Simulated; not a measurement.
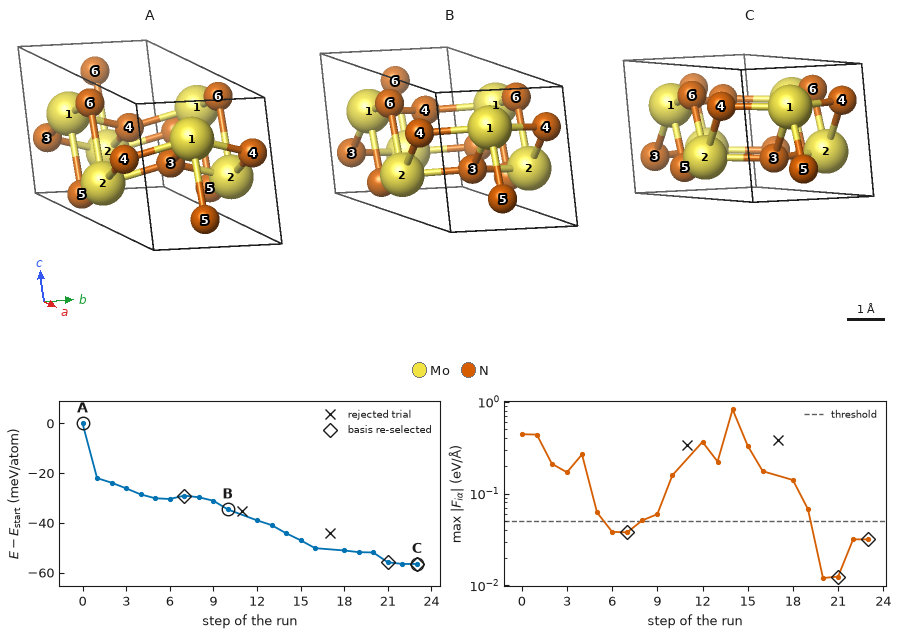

Frames of a relaxation of solid MoN₂ (set up in C2/m) (coarse preliminary run), marked on the history of the run. The picture is a ball-and-stick view of the conventional cell (2 times the calculation's cell), seen slightly off an axis. Lengths and directions refer to the drawn axes.

The calculation used an electronic-structure code, DFT PBEsol, scalar-relativistic, plane waves, PAW.

Input
```yaml
crystal:
  lattice:
    - [5.364707, -1.869004, 0.0]
    - [5.364707, 1.869004, 0.0]
    - [-1.585762, 0.0, 3.873205]
  atoms:
    - { symbol: Mo, position: [0.383154, 0.383154, 0.692157] }
    - { symbol: Mo, position: [0.616846, 0.616846, 0.307843] }
    - { symbol: "N", position: [0.166595, 0.166595, 0.44347] }
    - { symbol: "N", position: [0.833405, 0.833405, 0.55653] }
    - { symbol: "N", position: [0.415005, 0.415005, 0.155088] }
    - { symbol: "N", position: [0.584995, 0.584995, 0.844912] }
basis:
  ecutwfc: 420
kpoints:
  mp_grid: { grid: [6, 6, 6] }
hamiltonian:
  xc: pbesol
scf:
  occupations: { method: gaussian, width: 0.1 }
output:
  forces: true
  stress: true
  eigenvalues: true
relax:
  adjacent_minimum: "off"
  f_tol: 0.05
  max_steps: 80
  cell: { stress_tol: 0.5 }
```

Run as
```bash
dft run input.yaml --threads 2 --pin off --max-ram 5120MiB --backend cpu --events-out ev --progress --plain --runs-dir out
```

Question: What happens along the run?

Answer: The largest moves relative to the cell, 0.70 Å, are those of N3 and N4. N4 goes roughly along [−1 0 3]. By element the largest moves are N 0.70 Å, Mo 0.11 Å. The volume changes by −10.8 %, with a 10.729 → 10.748 Å (+0.2 %), b 3.738 → 3.517 Å (−5.9 %), c 4.185 → 3.722 Å (−11.1 %), β 112.3° → 99.9°. Among the contacts that change: Mo1–Mo2 2.834 → 3.268 Å, Mo1–N5 2.398 → 1.980 Å, Mo1–N5 (another image) 1.835 → 2.003 Å, Mo1–N4 1.967 → 1.914 Å. Bond angles that change, for instance: N4–Mo2–N6 104.2° → 142.2°, N6–Mo2–N6 162.5° → 138.3°, Mo1–N5–Mo1 162.5° → 138.3°. The space group stays C2/m (No. 12). The energy falls by 56.5 meV per atom in 18 accepted moves (23 points after the start). The largest force component goes from 0.44 to 0.032 eV/Å. Pressure: −9.64 GPa at the start and 0.04 GPa at the end. The line search rejected the trial steps at points 11, 17 of the run, counted from 0. At 3 points the geometry stayed and the basis and grid were re-selected for the new cell (energy shift of 3.9 meV per atom at most each time). The run took 2.2 min on 2 threads of Intel(R) Xeon(R) Platinum 8488C (Sapphire Rapids) (shared host), peak memory 0.5 GiB. Energy changes below include the shifts from bases selected anew. From step 0 to 10: N atoms move most (0.49 Å), volume −6.1 %, energy −34.6 meV per atom. From step 10 to 23: N atoms move most (0.25 Å), volume −5.0 %, energy −21.9 meV per atom.

```tsv
step	E − E(0), meV/atom	largest force component, eV/Å	pressure, GPa	volume, Å³/atom	note
0	0.00	0.4430	-9.64	12.945	
1	-21.97	0.4389	0.82	12.239	
2	-23.81	0.2111	0.76	12.230	
3	-26.08	0.1705	0.28	12.252	
4	-28.51	0.2666	-0.25	12.245	
5	-30.06	0.0623	-0.37	12.281	
6	-30.35	0.0383	-0.15	12.273	
7	-29.00	0.0378	-0.34	12.273	same geometry, new basis
8	-29.66	0.0511	0.03	12.246	
9	-31.05	0.0596	-0.54	12.267	
10	-34.58	0.1581	-1.29	12.155	
11	-35.15	0.3370	-1.81	11.898	rejected
12	-38.94	0.3655	1.38	11.915	
13	-40.84	0.2231	-0.66	11.909	
14	-44.12	0.8243	0.11	11.622	
15	-46.94	0.3315	-0.70	11.653	
16	-50.12	0.1752	-1.06	11.606	
17	-44.07	0.3806	0.36	11.651	rejected
18	-51.05	0.1405	0.94	11.503	
19	-51.73	0.0677	-0.24	11.578	
20	-51.85	0.0120	0.11	11.559	
21	-55.80	0.0125	0.54	11.559	same geometry, new basis
22	-56.47	0.0317	0.04	11.551	
23	-56.49	0.0317	0.04	11.551	same geometry, new basis
```
